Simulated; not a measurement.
## Electronic structure of CrO₂ in real space

Input

```
crystal:
  lattice:
    - [1.4899679969, 0.8602334241, 4.7899538005]
    - [-1.4899679969, 0.8602334241, 4.7899538005]
    - [0.0, -1.7204668482, 4.7899538005]
  atoms:
    - { symbol: Cr, position: [0.5, 0.5, 0.5], spin: 4.5 }
    - { symbol: O, position: [0.230918, 0.230918, 0.230918] }
    - { symbol: O, position: [0.769082, 0.769082, 0.769082] }
hamiltonian:
  xc: pbe
  pseudopotentials: { kind: paw }
magnetization:
  spin_polarized: true
kpoints:
  mp_grid: { grid: [10, 10, 10] }
scf:
  occupations: { method: fermi_dirac, width: 0.05 }
output:
  forces: true
  stress: true
  eigenvalues: true
  write_density: true
  write_potential: true
  elf: true
  volumetric_format: npy
```

Launched as:

```sh
dft run input.yaml --threads 2 --pin off --max-ram 5120MiB --backend cpu --events-out ev --progress --plain --runs-dir out
```

Below, planes, directions and counts refer to the conventional cell (a = 2.98 Å, b = 2.98 Å, c = 14.37 Å, α = 90.00°, β = 90.00°, γ = 120.00°).

Space group R-3m; a cell that goes back to a database of computed crystals (as listed there, or changed since), not necessarily the ambient phase; not relaxed (largest force 0.3 eV/Å); computed pressure about −8 GPa in this cell; spin-polarised.

Method: Kohn-Sham DFT of a periodic cell, PBE, built-in PAW.

The density is the valence pseudo-density of a PAW calculation; it isn't the true density close to the nuclei.

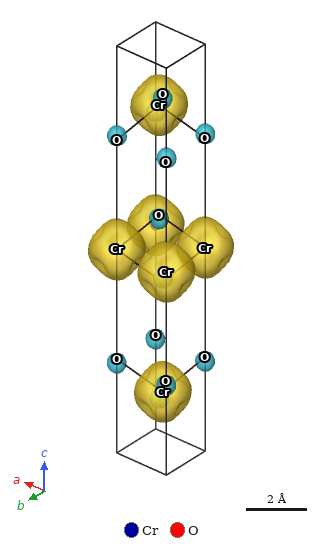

Figure 1. Isosurfaces of the spin density at +0.1 (yellow) and −0.1 e/Å³ (cyan), seen at an oblique angle. Sticks mark near contacts.

Which atoms carry the moments, and with what signs?

The largest spin moments sit on Cr: +1.8 μB (×3) in one cell of 9 atoms, with smaller moments on O (up to −0.09 μB): parallel main moments, as they must be, since the calculation's own cell holds one magnetic site. The cell of the calculation (3 atoms) carries 2.0 μB of net spin moment.

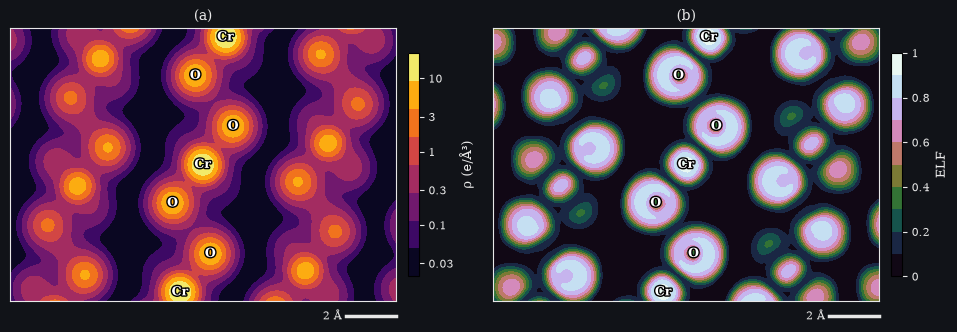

Figure 2. (a) valence electron density; (b) electron localisation function on the (111) plane of the conventional cell.

Describe what can be read from this map.

- Atoms in the plane: Cr and O.
- Atoms just off the plane (Cr, 0.5 Å away and O, 0.4 Å away) can leave unmarked features too.
- Cr–O (1.95 Å): ρ at the midpoint is about 0.69 e/Å³; the ELF peaks at about 0.85 in the valence shell of O, 0.6 Å from its nucleus, and is about 0.25 at the midpoint; no localised pair shows between them.
- Between the atoms the lowest density in this plane is 0.006 e/Å³.
- The features right at Cr lie inside the PAW spheres, where the map follows smoothed inner orbitals and isn't to be read closely.

Metal or insulator at this level of theory?

It has no gap at the Fermi level in this calculation; for some compounds with open d or f shells that is a failure of the functional, or of the magnetic order tried, and not a property.

Run time: the PBE single point behind this (3 atoms in its input) took 8.5 s of wall time on 2 threads of Arm Neoverse V1, with a peak memory of 0.44 GiB. The host was shared, and the program was a development build.
